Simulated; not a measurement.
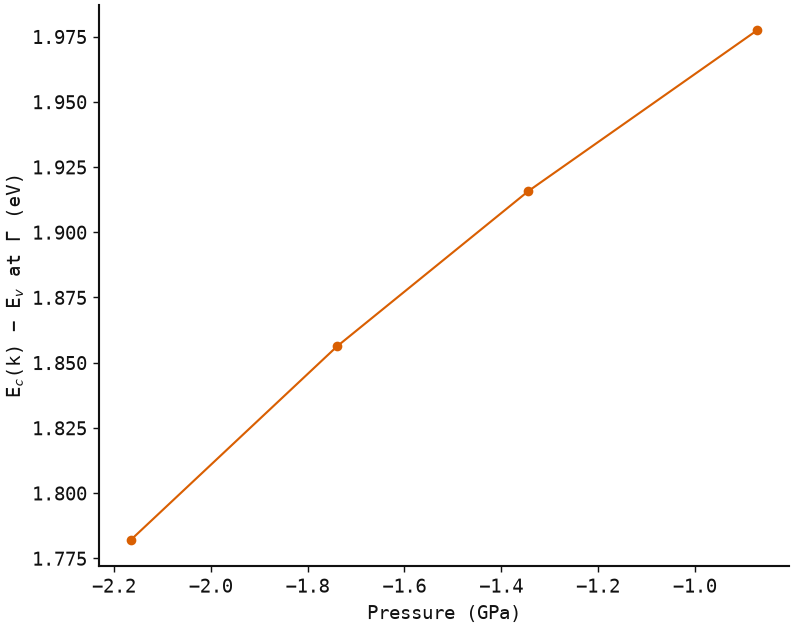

Lowest conduction level at Γ, counted from the valence-band top at X.

System: antifluorite-type K$_{2}$Se, space group Fm-3m (No. 225), 3 atoms in the primitive cell. The cell is scaled uniformly. Method: LDA, all-electron LAPW, no spin polarisation, no spin-orbit coupling, 6×6×6 k mesh.

### How does this level move from −2.2 GPa to −0.9 GPa?

Γ rises by 0.20 eV.

### What is the pressure coefficient?

A straight line through the points has a slope of +151 at Γ (meV per GPa).

The values:
```csv
pressure,Γ (eV),volume (Å³/atom)
−2.2 GPa,1.78,39.95
−1.7 GPa,1.86,38.44
−1.3 GPa,1.92,37.31
−0.9 GPa,1.98,36.18
```

Spin-orbit coupling is left out, which matters for Se. LDA, GGA and most meta-GGA functionals understate gaps.

Time and hardware: 4 timed runs behind this (inputs of 3 atoms) needed 8.8 to 9.6 s of wall time each, on one thread of Arm Neoverse V1. The hosts were shared, so the times are rough. The program was a development build.
